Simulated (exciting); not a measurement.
**TiRh: 7 runs along one coordinate**

System: TiRh (Pm-3m, 2 atoms in the cell).
Method: Kohn-Sham DFT of a periodic cell, PBE, all-electron LAPW+lo, shipped species files, no spin polarisation (exciting sodium).

The 7 runs differ only in the geometry, by an even scaling of the cell at fixed fractional positions. The structure derives from a Materials Project entry.

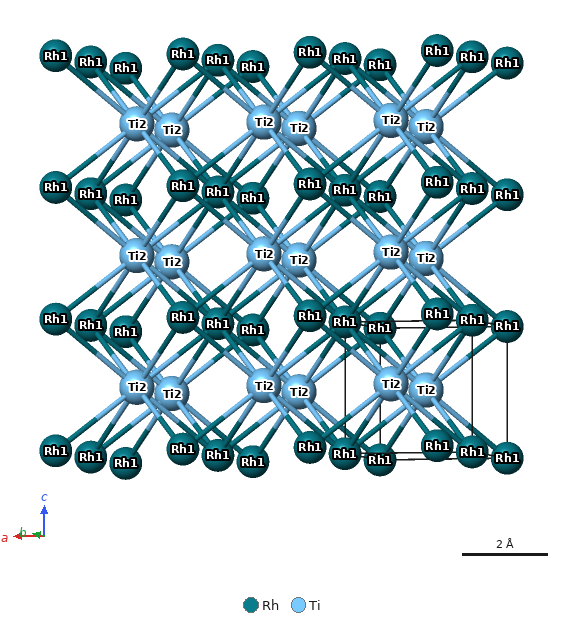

Figure 1. The structure of run 4 (ball-and-stick view of the cell of the calculation, repeated 3 × 2 × 3, seen at an oblique angle; atoms are numbered from 1 in the order of the input).

### Input of run 4
```
<input>
  <title>TiRh</title>
  <structure speciespath="./" tshift="false">
    <crystal scale="1">
      <basevect>5.886878602886 0.000000000000 0.000000000000</basevect>
      <basevect>0.000000000000 5.886878602886 0.000000000000</basevect>
      <basevect>0.000000000000 0.000000000000 5.886878602886</basevect>
    </crystal>
    <species speciesfile="Rh.xml" rmt="2.3">
      <atom coord="0.000000000000 0.000000000000 0.000000000000"/>
    </species>
    <species speciesfile="Ti.xml" rmt="2">
      <atom coord="0.500000000000 0.500000000000 0.500000000000"/>
    </species>
  </structure>
  <groundstate do="fromscratch" ngridk="9 9 9" rgkmax="9" gmaxvr="14" lmaxapw="10" lmaxmat="10" lmaxvr="8" xctype="GGA_PBE" stype="Fermi Dirac" swidth="0.00183747" nempty="18" ValenceRelativity="iora*" epsengy="1e-05" epspot="1e-05" maxscl="60" tforce="true" outputlevel="normal"/>
</input>
```

Command:
```bash
OMP_NUM_THREADS=1 exciting_smp
```

Lattice vectors (Å) and fractional positions of run 4:
```
   3.115202    0.000000    0.000000
   0.000000    3.115202    0.000000
   0.000000    0.000000    3.115202
Rh  0.000000  0.000000  0.000000
Ti  0.500000  0.500000  0.500000
```

Run 3 has the same physical settings and fractional positions; its lattice vectors (Å) are:
```
   3.094294    0.000000    0.000000
   0.000000    3.094294    0.000000
   0.000000    0.000000    3.094294
```

### Results, with one run withheld

```tsv
run	volume per atom (Å³)	free energy per atom, from the lowest run given (meV)
1	14.209	31.19
2	14.511	12.39
3	14.813	?
4	15.116	0.00
5	15.418	4.74
6	15.720	15.50
7	16.023	32.05
```

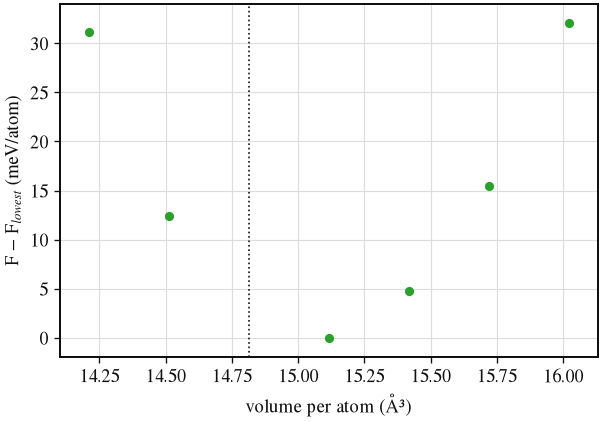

Figure 2. Free energy per atom of the runs given; the dotted line marks run 3.

Fit the runs given and predict run 3.

A cubic polynomial in V^(−2/3) (the Birch–Murnaghan form), fitted to the 6 runs given, misses them by at most 0.06 meV per atom. With x = V^(−2/3) − 0.16337 Å⁻², it reads F = 0.16976 − 904.69 x + 7.3456e+05 x² + 1.4008e+06 x³ (meV per atom). At run 3 it gives 2.32 meV per atom, and the run itself gives 2.30. The fit has its minimum at 15.059 Å³ per atom, where V d²F/dV² gives 187 GPa: the bulk modulus at this level, since symmetry fixes the shape and the positions.

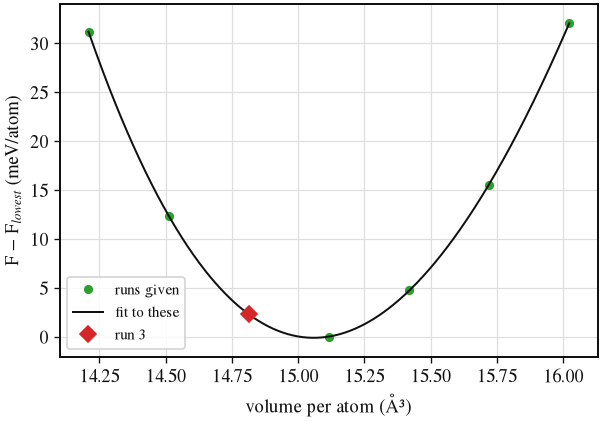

Figure 3. The fit and the withheld run.

### Some lines of the output (run 3)
```
[...]
 Fermi energy                               :         0.44479401
 DOS at Fermi energy (states/Ha/cell)       :       102.34698691
 Absolute change in total energy   (target) :  0.245816E-04  ( 0.100000E-04)
 Total energy                               :     -5639.14053374
 DOS at Fermi energy (states/Ha/cell)       :       102.34693780
 Absolute change in total energy   (target) :  0.108030E-04  ( 0.100000E-04)
 Total energy                               :     -5639.14053941
 DOS at Fermi energy (states/Ha/cell)       :       102.34697872
 Absolute change in total energy   (target) :  0.567124E-05  ( 0.100000E-04)
 Total energy                               :     -5639.14053866
 DOS at Fermi energy (states/Ha/cell)       :       102.34697070
 Absolute change in total energy   (target) :  0.750108E-06  ( 0.100000E-04)
 Total energy                               :     -5639.14053863
 DOS at Fermi energy (states/Ha/cell)       :       102.34697149
```

Wall times with 2 atoms in the input: PBE single point, 1.7 min; PBE equation of state (6 runs), 87 s to 2.2 min each. They ran on one thread of Arm Neoverse V1. This isn't a like-for-like benchmark. The hosts were shared with other jobs, which can slow a run.
